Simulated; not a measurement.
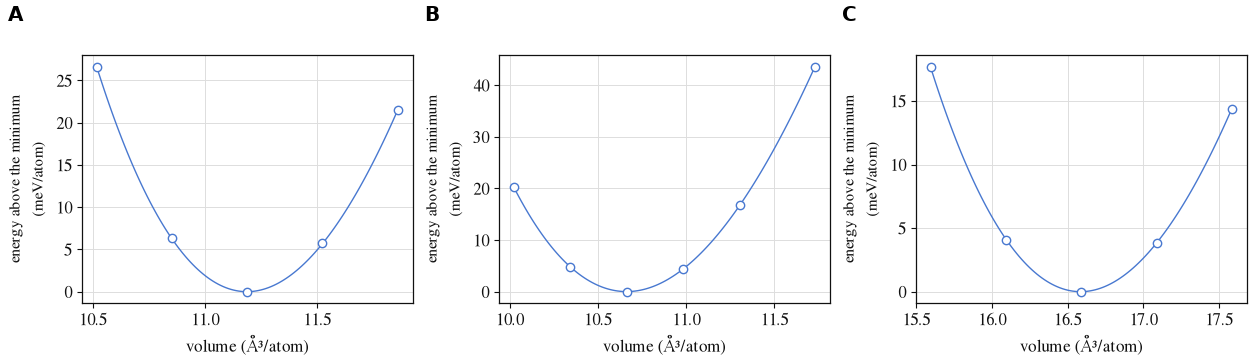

Each panel shows the energy above the minimum against volume for one of these solids: AlNi₂, P-3m1 (No. 164); CuO, Cccm (No. 66); ScGa₃, Pm-3m (No. 221).

Method: third-order Birch-Murnaghan fit to density functional energies at scaled volumes of the given relaxed cell, shape and atoms relaxed at each volume (as far as symmetry leaves them free); energies count from the fitted minimum; plane waves with PAW datasets, Γ-centred k mesh. Level: PBEsol, no spin polarisation.

**Which panel belongs to which solid?**

A is AlNi₂ (energy above the minimum from 0.0 meV/atom to 26.6 meV/atom, V0 11.19 Å³/atom, B0 190 GPa); B is CuO (energy above the minimum from 0.0 meV/atom to 43.6 meV/atom, V0 10.66 Å³/atom, B0 153 GPa); C is ScGa₃ (energy above the minimum from 0.0 meV/atom to 17.7 meV/atom, V0 16.59 Å³/atom, B0 85.3 GPa).

For AlNi₂, limits of the calculation: no spin polarisation, a magnetic state may lie lower.

For CuO, limits of the calculation: no spin polarisation, a magnetic state may lie lower.

Run times: 16 of the runs behind this (inputs of 4 to 6 atoms) took 5.4 s to 2.9 min of wall time each (median 62 s), on one thread of various AMD EPYC, Arm Neoverse and Intel Xeon processors. The hosts were shared with other jobs. The program was a development build.
